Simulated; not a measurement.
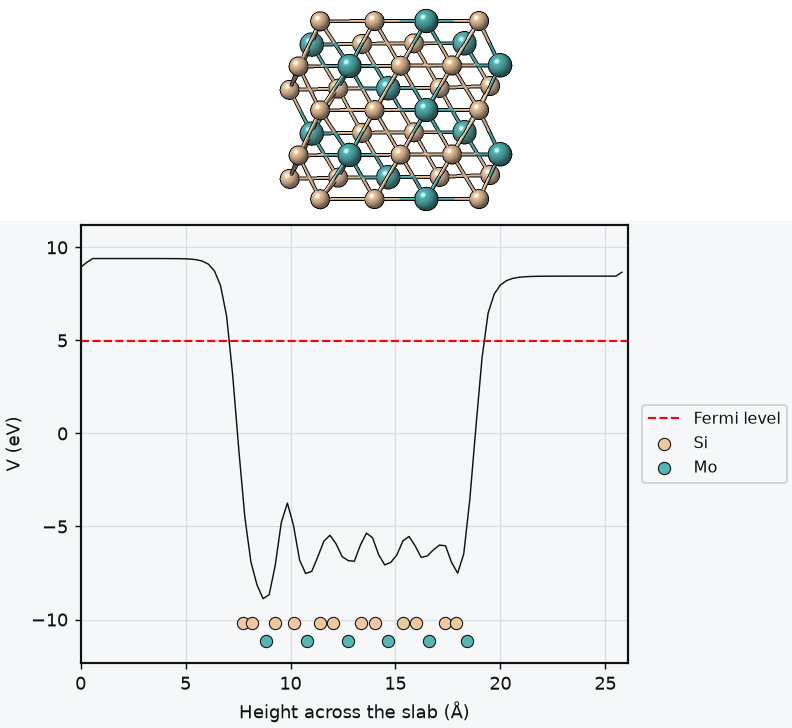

Plane-averaged electrostatic potential energy of an electron across the slab; circles at the bottom mark the heights of the atoms (positions after relaxation). The structure is drawn too. System: a (112) slab cut from Si2Mo (I4/mmm), ended by Mo above and Si below, 18 atoms in the cell. Level of theory: DFT PBEsol, scalar-relativistic, plane waves, PAW, no spin polarisation, 8×8×1 k mesh, Gaussian smearing of 0.1 eV.

The work function is 3.51 eV at the right face and 4.46 eV at the left. The vacuum level is 0.95 eV higher at the left than at the right, so the slab carries a dipole along its normal; the ramp in the vacuum, at or near the edge of the plot, is the dipole correction that keeps each side flat. The outermost atoms are 10.7 Å apart, which leaves 15.4 Å of vacuum in a cell 26.1 Å high.

Timing: the PBEsol relaxation behind this (18 atoms in its input) took 3.9 min on 2 threads of Intel Xeon 6975P-C (Granite Rapids), with a peak memory of 1.3 GiB. The host was shared, and the program was a development build.
